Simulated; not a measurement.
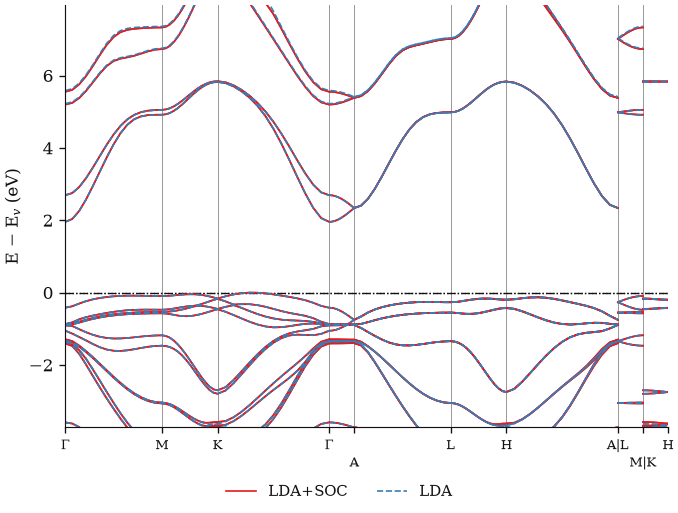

Band structures of SnO$_{2}$, space group P6_3/mmc, 6 atoms in the cell (a = 3.231 Å, c = 10.791 Å (hexagonal axes)), by two methods on the same cell. Each is counted from its own valence-band top.

**What changes from one method to the other?**

The gap hardly changes: LDA+SOC gives a gap of 1.96 eV along the path and LDA gives a gap of 1.95 eV along the path.

Settings. LDA+SOC: built-in PAW, spin-orbit coupling, no magnetisation, 7×7×3 k mesh, 420 eV cutoff, Fermi-Dirac smearing of 0.05 eV. LDA: built-in PAW, no spin polarisation, no spin-orbit coupling, 9×9×3 k mesh, 420 eV cutoff, Fermi-Dirac smearing of 0.05 eV.

The cell is at −8 GPa in LDA and −8 GPa in LDA+SOC. The PAW data sets were made with another functional. LDA, GGA and most meta-GGA functionals understate gaps. The usual form of SnO2 is rutile.

Time and hardware: of two timed runs behind this (inputs of 6 atoms), the shorter needed 19 s of wall time and the longer 84 s, on 2 threads of Intel Xeon at 2.7 GHz. The hosts were shared, and the program was a development build.
